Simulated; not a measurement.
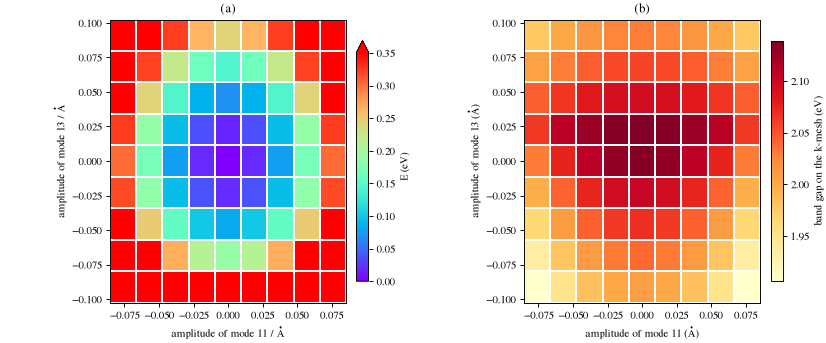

GaN (P6_3mc, No. 186; 8 atoms in the cell). 
- The energy is mapped over two normal modes frozen in (zone-centre modes of the 8-atom cell of this scan, which folds in the wave vector (0, 1/2, 0) of the primitive cell).
- Coordinates scanned: (1) amplitude of mode 11 (318 cm⁻¹), largest displacement; (2) amplitude of mode 13 (538 cm⁻¹), largest displacement.
- Nothing is relaxed (the cell and all other modes fixed).
- The scan uses a 9 × 9 grid; 45 points were computed and 36 follow by symmetry.
- Points are written as (first, second).
- All energies are given in eV per cell relative to the lowest grid point.
- Theory: DFT LDA, scalar-relativistic, plane waves, PAW. Settings: cutoff 520 eV, k-mesh 8×6×6 in the order of the run's cell vectors, gaussian smearing 0.05 eV, no spin polarisation.

Panel (a) is the energy and panel (b) the computed band gap on the k-mesh on the same grid.

The picture shows one coloured cell a grid point, one colour for all values above the top of the scale.

**How does the band gap on the k-mesh vary over the map, and what is it at the lowest grid point?**

It runs from 1.91 eV at (−0.076 Å, −0.091 Å) to 2.14 eV at (0.000 Å, 0.023 Å). At the lowest grid point, (0.000 Å, 0.000 Å), it is 2.14 eV.

PAW datasets: the set soft_1.

A run of the calculation behind this (8 atoms in its input) needed 17 min (wall time) on 4 threads of Arm Neoverse N1. Command: `dft run input.yaml --threads 4 --pin off --max-ram 8192MiB --backend cpu --events-out ev --progress --plain --runs-dir out`. The host was shared with other jobs. The program was a development build.
